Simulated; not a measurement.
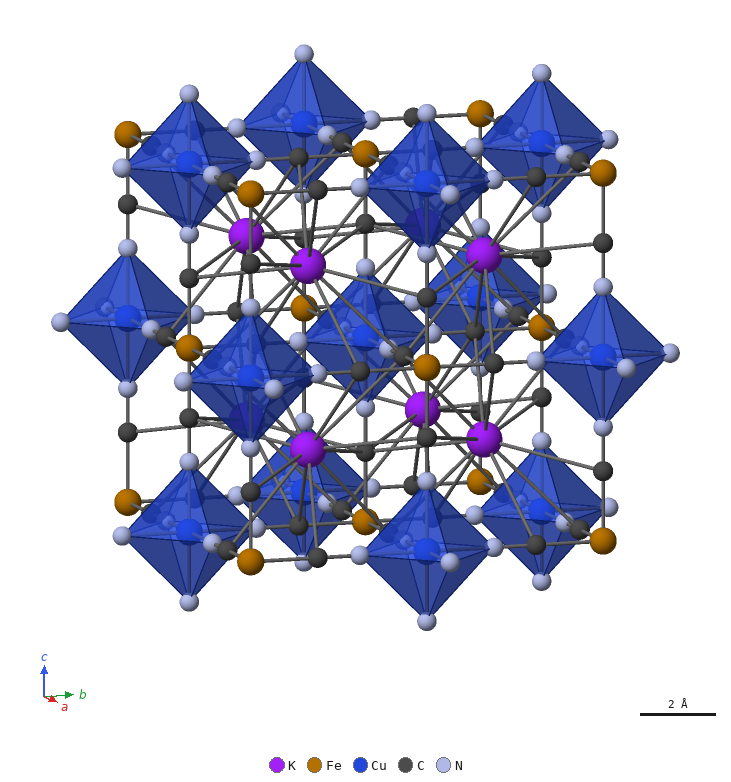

Fig. 1: The structure (polyhedral view of the cell 4 times as large as that of the calculation, set on its symmetry axes, seen slightly off an axis; polyhedra are completed across the faces of the cell).

## K2FeCuC6N6: field-gradient calculation (part 1 of 2)

- system: K2FeCuC6N6 (Fm-3m, 16 atoms in the cell)
- method: DFT, PBE, plane-wave PAW, default files, scalar-relativistic, spin-polarised

The structure derives from an entry of the Crystallography Open Database. Figures and captions count atoms from 1; the log counts them from 0 in places.

The program's output:
```
Engine: dft, aarch64-unknown-linux-gnu
Pseudopotentials: kind: paw
Pseudopotential: K, paw, valence charge 9, recommended cutoff 420 eV (normal), K.paw
Pseudopotential: Fe, paw, valence charge 16, recommended cutoff 420 eV (normal), Fe.paw
Pseudopotential: Cu, paw, valence charge 19, recommended cutoff 420 eV (normal), Cu.paw
Pseudopotential: C, paw, valence charge 4, recommended cutoff 420 eV (normal), C.paw
Pseudopotential: N, paw, valence charge 5, recommended cutoff 420 eV (normal), N.paw
Functional definition: PBE
  parameter kappa = 0.804
  parameter beta = 0.06672455060314922
  exchange = pbe_x(kappa = kappa, mu = beta*pi^2/3)
  correlation = pbe_c(beta = beta)
Crystal: 16 atoms, lattice volume = 249.251 Å³
Basis set: ecut = 420 eV, 4909 PW (Γ), exchange–correlation on 96×96×96 points (8 copies of the dense FFT grid, shifted against one another)
Bands: 71, of which v1, the nominal top of the filled ones, is band 54 counted from 1 (53 counted from 0)
Symmetry: 48 space group operations
Space group: Fm-3m (ITA 225), of the structure as read, at distance tolerance 6.3e-5 Å
Magnetic group: BNS 225.116 (UNI 1618), of the structure as read, at distance tolerance 6.3e-5 Å
k-points: 10 of 125
Non-local potential: K, projectors of the file, l = 0: 3, l = 1: 2, l = 2: 2
Non-local potential: Fe, projectors of the file, l = 0: 3, l = 1: 2, l = 2: 3, l = 3: 1
Non-local potential: Cu, projectors of the file, l = 0: 3, l = 1: 2, l = 2: 3, l = 3: 1
Non-local potential: C, projectors of the file, l = 0: 2, l = 1: 2, l = 2: 1
Non-local potential: N, projectors of the file, l = 0: 2, l = 1: 2, l = 2: 1
PAW form: soft (Blöchl's): semilocal exchange-correlation on the pseudo side does not see the compensation charge
PAW one-centre angular grid: K, 110 points (default); XC on 64 Gauss nodes
PAW one-centre angular grid: Fe, 590 points (default); XC on 64 Gauss nodes
PAW one-centre angular grid: Cu, 590 points (default); XC on 64 Gauss nodes
PAW one-centre angular grid: C, 110 points (default); XC on 64 Gauss nodes
PAW one-centre angular grid: N, 110 points (default); XC on 64 Gauss nodes
Initial density: superposition of atomic densities (chi_scale 0.1, normalization cell, long waves kept (reshape's long-wave potential 0.05 eV rms))
Starting moments: Σ|m| = 3 μB on 1 of 16 sites
Initial wavefunctions: pseudopotential atomic-orbital guess
Functional: x = pbe(κ = 0.804, μ = 0.2195149727645171), c = pbe(β = 0.06672455060314922)
SCF iter   1: F=—  HF=-17994.430645 eV  |F-HF|=—  |Δ(HF+E_count)|=         —  Δρ=1.21e-1 (↑1.21e-1 ↓1.09e-1)  dr2=1.55e2  dr2_m=1.64e0  M=1.212 μB ∫|m|=2.484 μB  β_m=0.30  ethr=3.10e-3  ⟨swp⟩=8.2  Hψ=6270  notcnv=0  defer=4
Mixer restart at iter 1: flushing history
preconditioner: auto → Kerker (q_TF=auto, 2.370 Å⁻¹)  [metal: Δε(μ)=0.048 eV  Ē_g=12.077 eV  σ=0.050 eV  W_gap=0.23  n_scr=58 (ndim 8)  ℏωp=21.9 eV  f_vac=0.039  D(μ)=9.87/eV (n_scr^D=64)]
spin=Collinear: Kerker preconditioning applied to the charge; magnetization (m = ρ↑ − ρ↓) channel mixes plain (no charge-response kernel on spin).
SCF iter   2: F=—  HF=-17999.754785 eV  |F-HF|=—  |Δ(HF+E_count)|=    5.32e0  Δρ=9.33e-2 (↑9.33e-2 ↓7.65e-2)  dr2=3.29e1  dr2_m=3.72e0  M=1.000 μB ∫|m|=1.279 μB  β_m=0.26  ethr=3.10e-3  ⟨swp⟩=3.8  Hψ=3972  notcnv=0  defer=35
SCF iter   3: F=—  HF=-17991.331392 eV  |F-HF|=—  |Δ(HF+E_count)|=    8.42e0  Δρ=6.38e-2 (↑5.79e-2 ↓6.38e-2)  dr2=9.54e0  dr2_m=6.56e0  M=-0.458 μB ∫|m|=0.814 μB  β_m=0.27  ethr=3.10e-3  ⟨swp⟩=3.0  Hψ=3088  notcnv=0  defer=168
SCF iter   4: F=—  HF=-17990.207123 eV  |F-HF|=—  |Δ(HF+E_count)|=    1.12e0  Δρ=5.04e-2 (↑4.50e-2 ↓5.04e-2)  dr2=7.00e0  dr2_m=4.23e0  M=-0.820 μB ∫|m|=1.105 μB  β_m=0.61  ethr=3.10e-3  ⟨swp⟩=2.0  Hψ=1927  notcnv=0  defer=199
SCF iter   5: F=—  HF=-17989.075382 eV  |F-HF|=—  |Δ(HF+E_count)|=    1.13e0  Δρ=2.10e-2 (↑2.10e-2 ↓2.03e-2)  dr2=2.06e0  dr2_m=7.72e-1  M=-1.000 μB ∫|m|=1.225 μB  β_m=0.67  ethr=3.10e-3  ⟨swp⟩=3.0  Hψ=2545  notcnv=0  defer=201
SCF iter   6: F=—  HF=-17988.556007 eV  |F-HF|=—  |Δ(HF+E_count)|=   5.19e-1  Δρ=1.08e-2 (↑8.83e-3 ↓1.08e-2)  dr2=1.94e-1  dr2_m=1.76e-1  M=-1.000 μB ∫|m|=1.197 μB  β_m=0.78  ethr=1.93e-3  ⟨swp⟩=3.3  Hψ=2497  notcnv=0  defer=190
SCF iter   7: F=—  HF=-17988.627485 eV  |F-HF|=—  |Δ(HF+E_count)|=   7.15e-2  Δρ=6.61e-3 (↑6.61e-3 ↓4.78e-3)  dr2=2.13e-1  dr2_m=5.38e-2  M=-1.000 μB ∫|m|=1.172 μB  β_m=0.89  ethr=1.81e-4  ⟨swp⟩=2.5  Hψ=2575  notcnv=0  defer=190
SCF iter   8: F=—  HF=-17988.636711 eV  |F-HF|=—  |Δ(HF+E_count)|=   9.23e-3  Δρ=3.80e-3 (↑3.80e-3 ↓3.53e-3)  dr2=9.36e-2  dr2_m=5.43e-3  M=-1.000 μB ∫|m|=1.150 μB  β_m=0.66  ethr=1.81e-4  ⟨swp⟩=2.8  Hψ=2183  notcnv=0  defer=190
SCF iter   9: F=—  HF=-17988.627810 eV  |F-HF|=—  |Δ(HF+E_count)|=   8.90e-3  Δρ=1.97e-3 (↑1.38e-3 ↓1.97e-3)  dr2=8.73e-3  dr2_m=5.56e-3  M=-1.000 μB ∫|m|=1.149 μB  β_m=0.83  ethr=8.75e-5  ⟨swp⟩=2.1  Hψ=2772  notcnv=0  defer=188
SCF iter  10: F=—  HF=-17988.631706 eV  |F-HF|=—  |Δ(HF+E_count)|=   3.90e-3  Δρ=7.74e-4 (↑7.13e-4 ↓7.74e-4)  dr2=2.29e-3  dr2_m=8.51e-4  M=-1.000 μB ∫|m|=1.163 μB  β_m=0.90  ethr=8.16e-6  ⟨swp⟩=2.0  Hψ=2038  notcnv=0  defer=188
SCF iter  11: F=—  HF=-17988.632373 eV  |F-HF|=—  |Δ(HF+E_count)|=   6.67e-4  Δρ=4.40e-4 (↑4.40e-4 ↓4.19e-4)  dr2=2.15e-3  dr2_m=2.95e-5  M=-1.000 μB ∫|m|=1.163 μB  β_m=0.95  ethr=2.14e-6  ⟨swp⟩=2.0  Hψ=1964  notcnv=0  defer=188
SCF iter  12: F=—  HF=-17988.632472 eV  |F-HF|=—  |Δ(HF+E_count)|=   9.93e-5  Δρ=3.64e-4 (↑3.64e-4 ↓1.43e-4)  dr2=5.56e-4  dr2_m=3.24e-5  M=-1.000 μB ∫|m|=1.162 μB  β_m=0.87  ethr=2.01e-6  ⟨swp⟩=2.0  Hψ=1942  notcnv=0  defer=188
SCF iter  13: F=—  HF=-17988.632406 eV  |F-HF|=—  |Δ(HF+E_count)|=   6.59e-5  Δρ=1.54e-4 (↑1.54e-4 ↓1.18e-4)  dr2=2.00e-4  dr2_m=1.43e-6  M=-1.000 μB ∫|m|=1.162 μB  β_m=0.81  ethr=5.20e-7  ⟨swp⟩=2.0  Hψ=2500  notcnv=0  defer=188
SCF iter  14: F=—  HF=-17988.632372 eV  |F-HF|=—  |Δ(HF+E_count)|=   3.44e-5  Δρ=8.26e-5 (↑8.26e-5 ↓7.89e-5)  dr2=8.57e-5  dr2_m=2.25e-8  M=-1.000 μB ∫|m|=1.161 μB  β_m=0.85  ethr=1.87e-7  ⟨swp⟩=2.0  Hψ=2460  notcnv=0  defer=188
SCF iter  15: F=—  HF=-17988.632475 eV  |F-HF|=—  |Δ(HF+E_count)|=   1.03e-4  Δρ=3.76e-5 (↑3.21e-5 ↓3.76e-5)  dr2=1.51e-5  dr2_m=2.58e-8  M=-1.000 μB ∫|m|=1.161 μB  β_m=0.85  ethr=8.01e-8  ⟨swp⟩=1.0  Hψ=1442  notcnv=0  defer=188
SCF iter  16: F=—  HF=-17988.632473 eV  |F-HF|=—  |Δ(HF+E_count)|=   2.35e-6  Δρ=2.43e-5 (↑2.43e-5 ↓2.19e-5)  dr2=5.44e-6  dr2_m=8.21e-9  M=-1.000 μB ∫|m|=1.161 μB  β_m=0.82  ethr=1.41e-8  ⟨swp⟩=2.0  Hψ=2485  notcnv=0  defer=188
SCF iter  17: F=—  HF=-17988.632473 eV  |F-HF|=—  |Δ(HF+E_count)|=   4.18e-7  Δρ=6.48e-6 (↑6.44e-6 ↓6.48e-6)  dr2=5.05e-7  dr2_m=8.99e-10  M=-1.000 μB ∫|m|=1.161 μB  β_m=0.91  ethr=5.09e-9  ⟨swp⟩=2.0  Hψ=1480  notcnv=0  defer=188
SCF iter  18: F=—  HF=-17988.632473 eV  |F-HF|=—  |Δ(HF+E_count)|=   1.66e-7  Δρ=2.31e-6 (↑2.31e-6 ↓1.80e-6)  dr2=5.11e-8  dr2_m=3.80e-10  M=-1.000 μB ∫|m|=1.161 μB  β_m=0.90  ethr=4.72e-10  ⟨swp⟩=2.9  Hψ=2852  notcnv=0  defer=188
SCF iter  19: F=-17988.632473 eV  HF=-17988.632473 eV  |F-HF|=9.81e-9  |Δ(HF+E_count)|=   4.72e-8  Δρ=1.64e-6 (↑1.64e-6 ↓1.04e-6)  dr2=1.31e-8  dr2_m=3.39e-10  M=-1.000 μB ∫|m|=1.161 μB  ethr=4.77e-11  ⟨swp⟩=10.6  Hψ=6690  notcnv=0
SCF 1 converged in 19 iterations: F = -17988.632473 eV  dr2 = 1.31e-8
  greatest PAW one-centre occupation: 1.001 electrons in one spin orbital (limit 2), on the Fe atom at site 2 (counted from 0), in its partial waves of l = 0
```

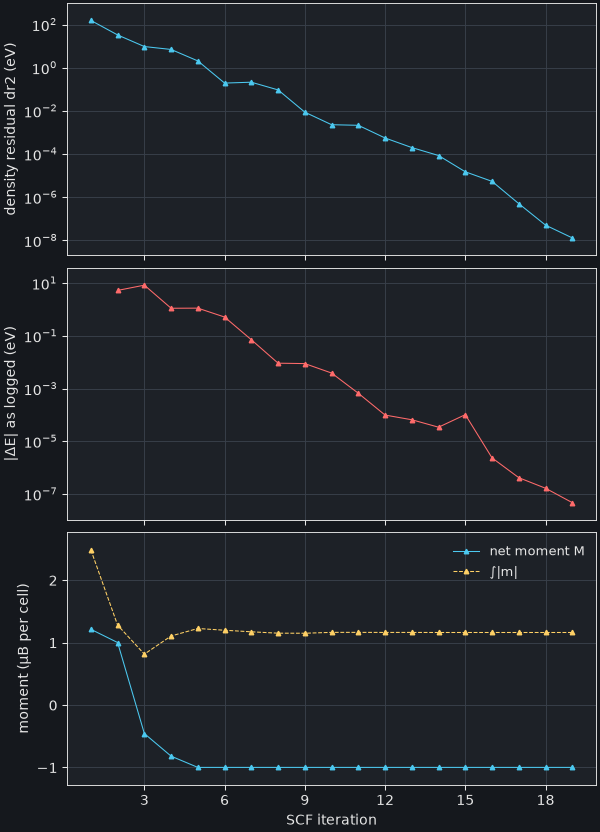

Fig. 2: Convergence of the self-consistent field: density residual dr2, size of the energy change and magnetic moment against the SCF iteration. The residual falls almost steadily, with no more than small rises. The net moment goes from 1.2 to −1.0 μB per cell.

```
SCF converged after 19 iterations
Magnetization: -1.0000 μB (53.0000 up, 54.0000 down)
Absolute magnetization: 1.1612 μB (∫|ρ↑−ρ↓|, with the PAW one-centre terms)
Spin contamination: 0.0038 ħ² per cell (⟨S²⟩ above its minimum at these occupations)
Per-site moments (μB) at R_I (Å): [(0.0004077561072758571, 1.4777804791170355), (0.00040775610727593174, 1.4777804791170355), (0.014589495688498638, 0.7829662499999999), (-0.6672376918872309, 0.7829662499999999), (-0.0021488270494237063, 0.49450500000000003), (-0.002148827049423714, 0.49450500000000047), (-0.002148827049423689, 0.49450500000000047), (-0.0021488270494236634, 0.49450500000000003), (-0.0021488270494237063, 0.49450500000000047), (-0.0021488270494236807, 0.49450500000000003), (-0.02993857891676871, 0.49450500000000003), (-0.029938578916768783, 0.49450500000000047), (-0.029938578916768765, 0.49450500000000047), (-0.029938578916768707, 0.49450500000000003), (-0.029938578916768738, 0.49450500000000047), (-0.029938578916768727, 0.49450500000000003)]
Free energy (F): -17988.632473 eV
Harris-Foulkes:  -17988.632473 eV  (|F-HF|=9.81e-9)
Internal energy: -17988.580026 eV  (E = F + TS)
E sigma→0 (E₀):  -17988.606249 eV
Entropy (-TS):   -0.052447 eV (-3.278 meV/atom)
Fermi energy:    5.124008 eV
--- Per-component energies (eV) ---
  E_band       = -1437.868792
  E_kinetic    = 2450.440589
  E_local      = -15444.649569  (includes V_loc(G=0)·N_el)
  E_nonlocal   = 1063.781761
  E_hartree    = 6408.450733
  E_xc         = -1116.218413
  E_vxc        = -1397.470238  (∫ρ·V_xc dr)
  E_paw        = -5931.937808  (= ΣΔE_a)
  E_vpaw       = -926.861623  (= ΣTr[D̂ρ^β])
  E_aug_tail   = 0.001552  (compensation charges beyond the density's cutoff)
  E_ewald      = -5418.448871
  E_smearing   = -0.052447  (= −TS)
  E_closure    = -0.000000  (closes the sum)
  Σ components = -17988.632473   (vs F -17988.632473, Δ=0.00e0)
--- Forces (eV/Å), atoms counted from 1 ---
  atom   1  K      0.00000000    -0.00000000    -0.00000000
  atom   2  K      0.00000000     0.00000000     0.00000000
  atom   3  Fe     0.00000000    -0.00000000     0.00000000
  atom   4  Cu     0.00000000    -0.00000000     0.00000000
  atom   5  C      1.69999190     0.00000000     0.00000000
  atom   6  C      0.00000000    -1.69999190     0.00000000
  atom   7  C     -1.69999190    -0.00000000    -0.00000000
  atom   8  C     -0.00000000     1.69999190    -0.00000000
  atom   9  C      0.00000000     0.00000000    -1.69999190
  atom  10  C     -0.00000000     0.00000000     1.69999190
  atom  11  N     -4.61600975    -0.00000000    -0.00000000
  atom  12  N     -0.00000000     4.61600975     0.00000000
  atom  13  N      4.61600975     0.00000000    -0.00000000
  atom  14  N      0.00000000    -4.61600975     0.00000000
  atom  15  N      0.00000000    -0.00000000     4.61600975
  atom  16  N      0.00000000     0.00000000    -4.61600975
  max |Σ_I F_I| component: 6.22e-15 eV/Å
--- Stress (GPa, compression-positive) ---
        2.823689      -0.000000       0.000000
       -0.000000       2.823689       0.000000
        0.000000       0.000000       2.823689
  P = ⅓ Tr σ = 2.8237 GPa (28.237 kbar)
```

Timing: the run behind this (16 atoms in its input) needed 51 s of wall time on one thread of Arm Neoverse V2. Command: `dft run input.yaml --threads 1 --pin off --max-ram 3072MiB --backend cpu --events-out ev --progress --plain --runs-dir out`. The host was shared with other jobs. The program was a development build.
